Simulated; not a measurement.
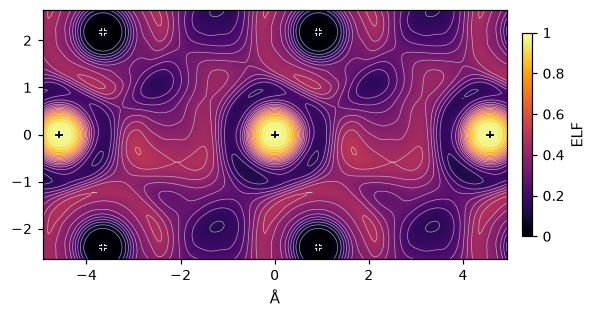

The electron localisation function on a plane through atoms (crosses mark nuclei in the plane).

These are results of an electronic-structure code, DFT r2SCAN, scalar-relativistic, plane waves, PAW, not measurements.

Candidates:
A. Al$_{10}$Cu$_{9}$, a = 6.20 Å, b = 6.23 Å, c = 8.02 Å, α = 107.02°, β = 106.86°, γ = 101.14°. Space group P1; a generated structure, not necessarily the stable one; computed without spin polarisation.
B. CoGe, a = 4.58 Å, b = 4.58 Å, c = 4.58 Å, α = 90.00°, β = 90.00°, γ = 90.00°. Space group P2₁3; a cell that goes back to a database of computed crystals (as listed there, or changed since), not necessarily the ambient phase; the program warned that a starting moment wasn't kept; spin-polarised, but the moments vanished.

> Which candidate gave the map?

Candidate B: CoGe on the (100) plane of the conventional cell, which holds Co and Ge. Co–Ge (2.37 Å): the ELF is about 0.40 at the midpoint. Co–Ge (2.58 Å): the ELF is about 0.40 at the midpoint.

Wall time of the runs: r2SCAN single point (19 atoms), 4.1 min on 4 threads of Intel Xeon Platinum 8488C (Sapphire Rapids); r2SCAN cell relaxation (8 atoms), 6.3 min on 2 threads of Intel Xeon Platinum 8375C (Ice Lake). This isn't a like-for-like benchmark. The hosts were shared, and the program was a development build.
